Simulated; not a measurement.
```cif
data_structure
_symmetry_space_group_name_H-M 'P 1'
_symmetry_Int_Tables_number 1
_cell_length_a 3.7722
_cell_length_b 3.7722
_cell_length_c 29.7310
_cell_angle_alpha 90.000
_cell_angle_beta 90.000
_cell_angle_gamma 120.000
_cell_volume 366.39
loop_
_atom_site_label
_atom_site_type_symbol
_atom_site_fract_x
_atom_site_fract_y
_atom_site_fract_z
_atom_site_occupancy
Se1 Se 0.33333 0.66667 0.28590 1
Ga1 Ga 0.66667 0.33333 0.32549 1
Ga2 Ga 0.66667 0.33333 0.40767 1
Se2 Se 0.33333 0.66667 0.44719 1
Se3 Se 0.00000 0.00000 0.55299 1
Ga3 Ga 0.33333 0.66667 0.59259 1
Ga4 Ga 0.33333 0.66667 0.67481 1
Se4 Se 0.00000 0.00000 0.71454 1
```

These are results of an electronic-structure code, DFT PBE+D3(BJ), scalar-relativistic, plane waves, PAW, not measurements.

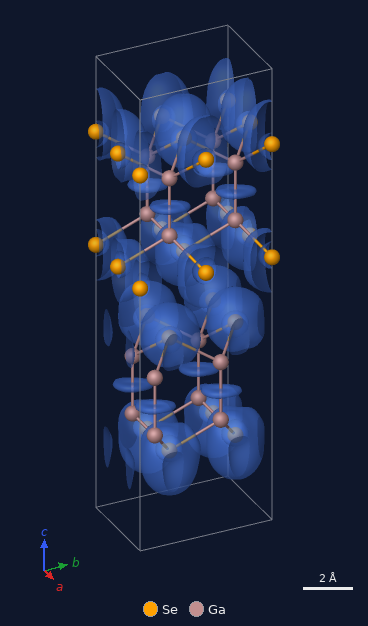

GaSe (slab). Isosurface of the electron localisation function at 0.65 (blue), seen slightly off an axis. Core shells and regions of very low density are left out. Sticks mark near contacts.

What do the ELF domains correspond to?

Answer. The surface consists of two regions between bonded Ga–Ga atoms (shared pairs) and four regions on Se in which the atom's valence shell and bonds are merged, counted in one cell of 8 atoms. Counts are for one cell; the picture repeats the cell along the surface. Profiles from the grid: Ga–Ga (2.44 Å): the ELF peaks at about 0.75 between the atoms. Ga–Se (2.47 Å): the ELF is about 0.70 at the midpoint.

Metal or insulator at this level of theory?

Answer. It is gapped, with a Kohn–Sham gap of 1.5 eV at the computed k-points, an upper bound to the gap of this method.

A run of the PBE+D3(BJ) relaxation behind this (8 atoms in its input) took 64 s on 2 threads of Intel Xeon at 2.5 GHz (Skylake/Cascade Lake), with a peak memory of 0.81 GiB. Command: `dft run input.yaml --threads 2 --pin off --max-ram 5120MiB --backend cpu --events-out ev --progress --plain --runs-dir out`. The host was shared, and the program was a development build.
